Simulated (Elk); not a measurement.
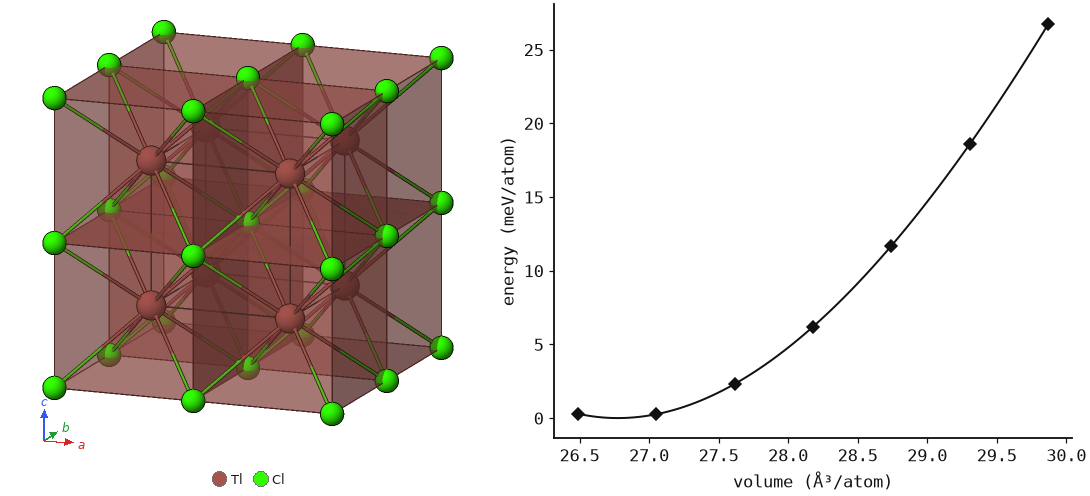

The picture above shows the energy against volume for TlCl, space group Pm-3m (No. 221). The conventional cell is drawn beside the plot.

Cell as given: a = 3.834 Å, b = 3.834 Å, c = 3.834 Å, α = 90.00°, β = 90.00°, γ = 90.00°; 2 atoms.

Method: all-electron LAPW DFT, no spin polarisation; energies at scaled volumes of the given cell, shape and fractions fixed, counted from the fit's minimum, third-order Birch-Murnaghan fit (Elk 11.2.3 (patched build)). Level: PBEsol.

```csv
setting,value
k mesh,7×7×7
occupations,Fermi–Dirac
smearing width,0.05 eV
potentials,APW+lo converged
program settings,rgkmax 10
```

Tabulate the plotted points.

```json
{"volume (Å³/atom)": "26.49", "energy (meV/atom)": "0.29"}
{"volume (Å³/atom)": "27.05", "energy (meV/atom)": "0.26"}
{"volume (Å³/atom)": "27.62", "energy (meV/atom)": "2.32"}
{"volume (Å³/atom)": "28.18", "energy (meV/atom)": "6.21"}
{"volume (Å³/atom)": "28.74", "energy (meV/atom)": "11.70"}
{"volume (Å³/atom)": "29.31", "energy (meV/atom)": "18.59"}
{"volume (Å³/atom)": "29.87", "energy (meV/atom)": "26.73"}
```

Note: spin-orbit coupling left out, heavy elements.

Time and hardware: the PBEsol single point behind this (2 atoms in its input) took 1.8 min of wall time on 4 threads of Intel Xeon 6975P-C (Granite Rapids). The command was `OMP_NUM_THREADS=4 elk`. The host was shared, so the time is rough.
